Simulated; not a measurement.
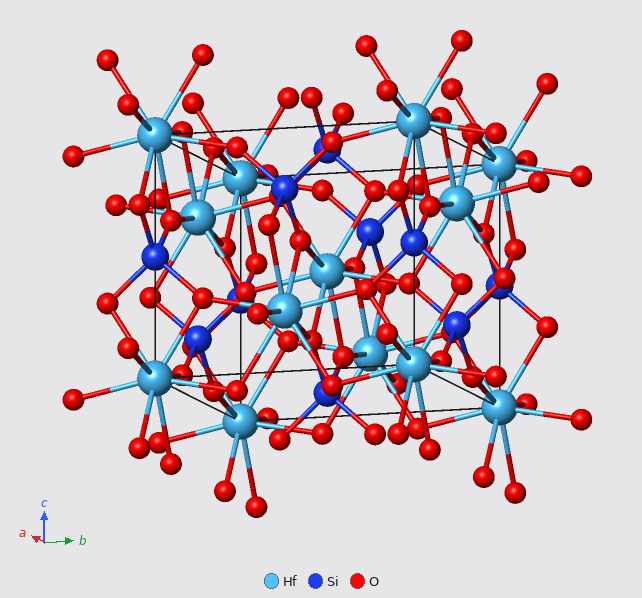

An orthographic ball-and-stick view of the structure, from a general direction. The wireframe shows the conventional unit cell. Some neighbours outside the box are added.

HfSiO₄, space group I4_1/amd (No. 141), a = 6.65 Å, b = 6.65 Å, c = 6.01 Å, α = 90.00°, β = 90.00°, γ = 90.00°.

Results below were computed with DFT PBE, scalar-relativistic, plane waves, PAW; the settings were plane-wave cutoff 420 eV, k-points about 0.47 Å⁻¹ apart, Gaussian smearing of 0.01 eV, no spin polarisation.

Question: Is it conducting or gapped at this level?

Answer: An insulator at this level, with a gap of 5.34 eV on the k-mesh (the true edges may lie between mesh points, so the gap can be somewhat smaller).

Question: State the hydrostatic pressure.

Answer: The computed pressure is 0.0 GPa, close to zero.

Provenance: a structure as deposited in the Crystallography Open Database. Earlier steps of the study, as a rule a relaxation of our own, may have changed the cell and positions, so they can lie some per cent off the listed ones. An electronic-structure calculation with the program was run on it.

Timing: a run of the PBE single point behind this (48 atoms in its input) took 13 s of wall time on 4 threads of Intel Xeon Platinum 8259CL (Skylake/Cascade Lake), with a peak memory of 2.1 GiB. The host was shared, so the time is rough. The program was a development build.
